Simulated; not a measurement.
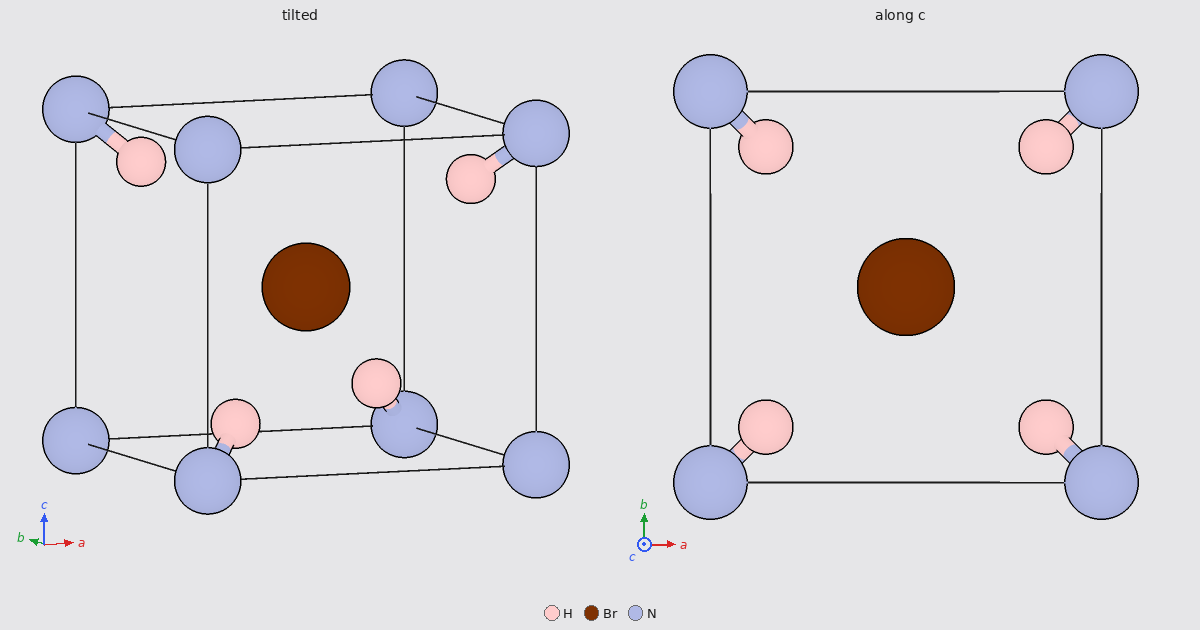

The figure gives a ball-and-stick picture of the atoms, viewed slightly off an axis and along the c axis. The conventional unit cell is drawn as a box.

H4BrN, space group P-42m (No. 111), a = 4.225 Å, b = 4.225 Å, c = 3.986 Å, α = 90.00°, β = 90.00°, γ = 90.00°. The initial geometry was a structure based on an entry of the Crystallography Open Database. The cell was then strained or its atoms displaced on purpose. It went into a calculation with the program.

This one geometry was computed with an electronic-structure code (DFT, plane waves, PAW) at three levels of theory: r2SCAN, HSE06 and PBE.

Question: Which level gives the highest pressure at this volume, and what does that say about its equilibrium volume?

Answer: Highest: PBE (0.2 GPa), which points to the largest equilibrium volume. Lowest, with the smallest volume: r2SCAN (-1.6 GPa) and HSE06 (-1.2 GPa). Levels within 0.5 GPa of each other can't be told apart.

Question: How does the band gap change with the level of theory?

Answer: PBE: a gap of 3.60 eV, indirect; r2SCAN: a gap of 4.16 eV, indirect; HSE06: a gap of 4.78 eV, indirect.

Question: Collect the results in a table.

Answer:
| level | cutoff (eV) | k-mesh of the run's cell | gap (eV) | pressure (GPa) |
| --- | --- | --- | --- | --- |
| r2SCAN | 500 | 6×6×6 | 4.16 | -1.6 |
| HSE06 | 420 | 4×4×4 | 4.78 | -1.2 |
| PBE | 420 | 6×6×6 | 3.60 | 0.2 |

Gaps are taken on the k-mesh, the band path or extra points of each run.

Wall time of the runs with 6 atoms in the input: PBE single point, 1.5 s; r2SCAN single point, 3.2 s; HSE06 single point, 16 s. They ran on 4 threads of Arm Neoverse V1. Launch command: `dft run input.yaml --threads 4 --pin off --max-ram 4608MiB --backend cpu --events-out ev --progress --plain --runs-dir out`. Each time covers all that its run computed. The hosts were shared with other jobs. The program was a development build.
